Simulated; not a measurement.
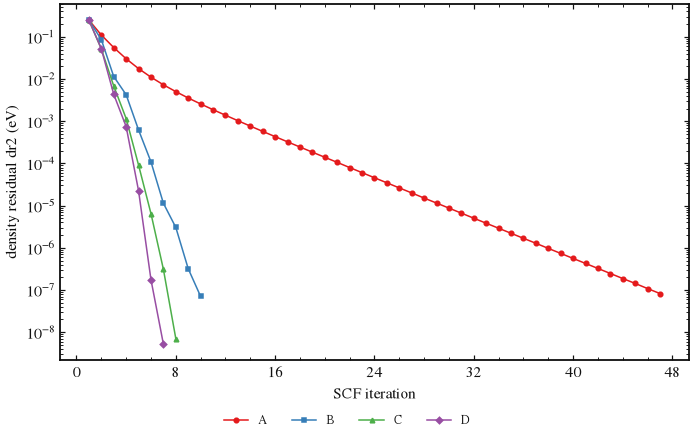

Several SCF runs on one cell, each with SCF settings of its own.
C (P6/mmm, 10 atoms in the cell); the program, DFT, LDA, PAW, plane waves, scalar-relativistic; cutoff 420 eV, 4×4×5 k-mesh, Gaussian smearing of 0.05 eV.
All start from atomic densities corrected by a trained network.

A: linear mixing, beta 0.4, Kerker
B: Broyden, beta 0.5, preconditioner kerker
C: Anderson, beta 0.5, backtracking line search
D: default SCF settings

> Which runs converged, and in how many iterations?

Run D converged in 7 iterations. Run C converged in 8 iterations. Run B converged in 10 iterations. Run A converged in 47 iterations.

The converged runs agree in energy within 1 meV per atom.

Cost: 4 timed runs behind this (inputs of 10 atoms) needed 1.8 to 5.1 s of wall time each, on 2 threads of Intel Xeon Platinum 8175M (Skylake/Cascade Lake). The hosts were shared, so the times are rough. The program was a development build.
